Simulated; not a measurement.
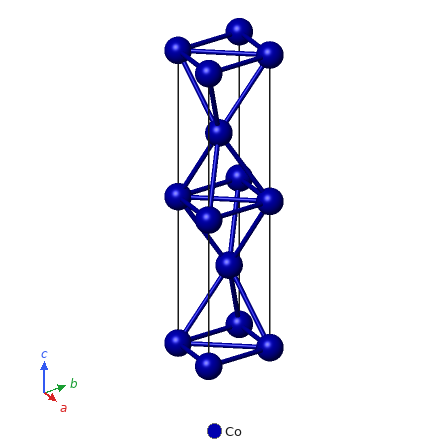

System: Co, space group P6_3/mmc (No. 194). The picture shows the conventional cell.

The given structure:
```
CELL_PARAMETERS angstrom
2.45520 0.00000 0.00000
-1.22760 2.12630 0.00000
0.00000 0.00000 7.96480
ATOMIC_POSITIONS crystal
Co 0.00000 0.00000 0.00000
Co 0.33333 0.66667 0.25000
Co 0.00000 0.00000 0.50000
Co 0.66667 0.33333 0.75000
```

Calculation: elements put in turn on all sites of one element of the given relaxed cell, each crystal relaxed again keeping its symmetry; energy over elements is per atom, over the elements' standard states; plane waves with PAW datasets, Γ-centred k mesh; energies extrapolated to zero smearing. Level: PBEsol.

wave cutoff 420 eV.

Crystals with magnetic elements were run with spin.

Describe the result: the formation energies of the crystals made by putting other elements on the sites of Co. The cases: Rh; Pb; Cd; Ir.

The lowest is Pb, at 0.0030 eV/atom; the next, Cd, is 0.0122 eV/atom higher. In rising order: Pb (0.0030), Cd (0.0152), Rh (0.0201), Ir (0.0384), in eV/atom. The volume per atom, in Å³, is 13.5 for Rh, 30.0 for Pb, 20.9 for Cd and 14.1 for Ir.

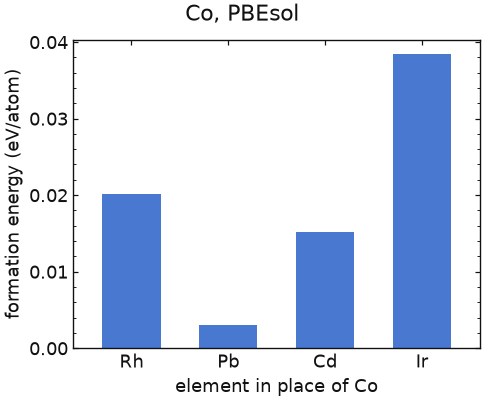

Cost: 5 timed runs behind this (PBEsol cell relaxation; inputs of 4 atoms) took 67 s to 5.3 min of wall time each (median 80 s), on one thread of Arm Neoverse V1. Launch command: `dft run input.yaml --threads 1 --pin off --max-ram 2560MiB --backend cpu --events-out ev --progress --plain --runs-dir out`. The hosts were shared with other jobs. The program was a development build.
